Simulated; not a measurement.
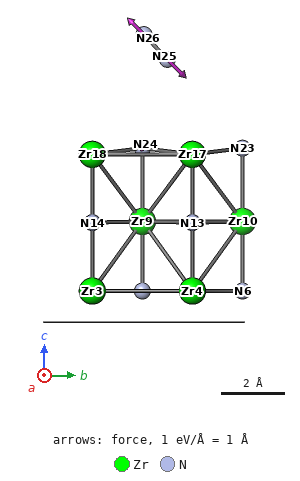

Starting geometry of a slab of composition Zr$_{6}$N$_{7}$ (cut from the Fm-3m phase) with the computed forces as purple arrows. The picture is a ball-and-stick view of the cell of the calculation, outlined in the plane, without the vacuum (origin shifted), seen along the a axis.

Case: 1 N2 a cell, tilted, over a bridge N-Zr site. The slab is the (1 0 0) face of ZrN with N2 on it. 8 atoms are held fixed.

Level of theory: DFT PBE+D3(BJ), scalar-relativistic, plane waves, PAW. Set-up: plane-wave cutoff 420 eV; k-point mesh 3 × 3 × 1; occupations gaussian; smearing width 0.1 eV; no spin polarisation; dipole correction; atoms relaxed in a fixed cell; force threshold 0.04 eV/Å; at most 100 steps.

What follows when this structure is relaxed?

Answer. It isn't relaxed: the largest force vector, on an N atom, is 0.90 eV/Å. The final displacements have little in common with the starting forces (cosine between the two patterns −0.01). The atom that moves furthest is an N atom (1.81 Å at 79° to the normal (−c side)). Largest moves by element: N 1.81 Å, Zr 0.07 Å. The lattice vectors keep their values. Among the contacts that change: N–Zr 3.265 → 2.310 Å, N–Zr 2.198 → 2.315 Å, N–Zr 2.203 → 2.155 Å, Zr–Zr 3.140 → 3.176 Å. New near contacts form: N–Zr (3.26 → 2.31 Å). Bond angles that change, for instance: Zr–N–Zr 178.1° → 175.3°, Zr–N–Zr 170.0° → 172.5°. The energy falls by 0.408 eV per cell of the calculation in 14 accepted moves (17 points after the start). The largest force component left free by the constraints goes from 0.63 to 0.033 eV/Å. The line search rejected the trial steps at points 1, 14 of the run, counted from 0. 1 step only repeated the SCF at the same geometry. The forces were under the threshold at step 11 (counted from 0), but the run went on from there.

Limits of the set-up: the periodic images lie only 6.4 Å apart, so the values are limited by the cell's size.

The PBE+D3(BJ) relaxation behind this (26 atoms in its input) took 7.6 min (wall time) on 4 threads of Arm Neoverse V2, with a peak memory of 2.6 GiB. Command: `dft run input.yaml --threads 4 --pin off --max-ram 10240MiB --backend cpu --events-out ev --progress --plain --runs-dir out`. The host was shared, and the program was a development build.
